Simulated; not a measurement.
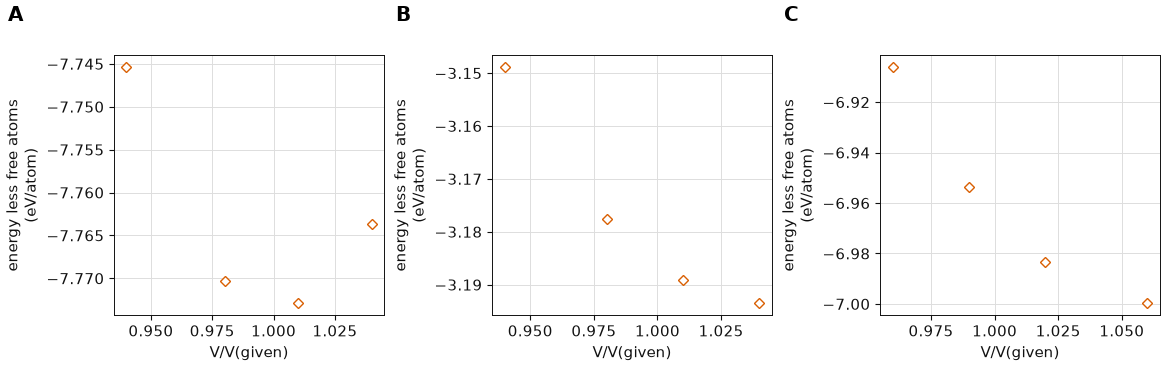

Each panel shows the energy less free atoms against V/V(given) for one of these solids: MgTe, P6_3mc (No. 186), 33.0 Å³/atom; TaS₂, P-3m1 (No. 164), 19.0 Å³/atom; TiB₂, P6/mmm (No. 191), 8.6 Å³/atom.

Computed with an electronic-structure code: periodic Kohn-Sham DFT of a crystal at fixed atoms, scaled to the stated factor times the given cell; pressure positive in compression, energy less spherical unpolarised free atoms. Level: PBE.

Which panel belongs to which solid?

A is TiB₂ (energy less free atoms from −7.7729 eV/atom to −7.7454 eV/atom); B is MgTe (energy less free atoms from −3.1935 eV/atom to −3.1489 eV/atom); C is TaS₂ (energy less free atoms from −6.9997 eV/atom to −6.9062 eV/atom).

For MgTe, limits of the calculation: no spin-orbit coupling on heavy atoms; the volumes run don't bracket the minimum of the energy, so any equilibrium value is extrapolated; shape and atomic fractions are frozen while scaling, which makes layered, chain and framework solids too stiff.

For TaS₂, limits of the calculation: no spin-orbit coupling on heavy atoms; the volumes run don't bracket the minimum of the energy, so any equilibrium value is extrapolated; shape and atomic fractions are frozen while scaling, which makes layered, chain and framework solids too stiff.

For TiB₂, limits of the calculation: shape and atomic fractions are frozen while scaling, which makes layered, chain and framework solids too stiff.

Timing: 12 timed runs behind this (inputs of 3 to 4 atoms) took 17 to 72 s of wall time each (median 22 s), on one thread of Intel Xeon 6975P-C (Granite Rapids) or Intel Xeon Platinum 8488C (Sapphire Rapids). Launch command: `dft run input.yaml --threads 1 --pin off --max-ram 6144MiB --backend cpu --events-out ev --progress --plain --runs-dir out`. The hosts were shared, and the program was a development build.
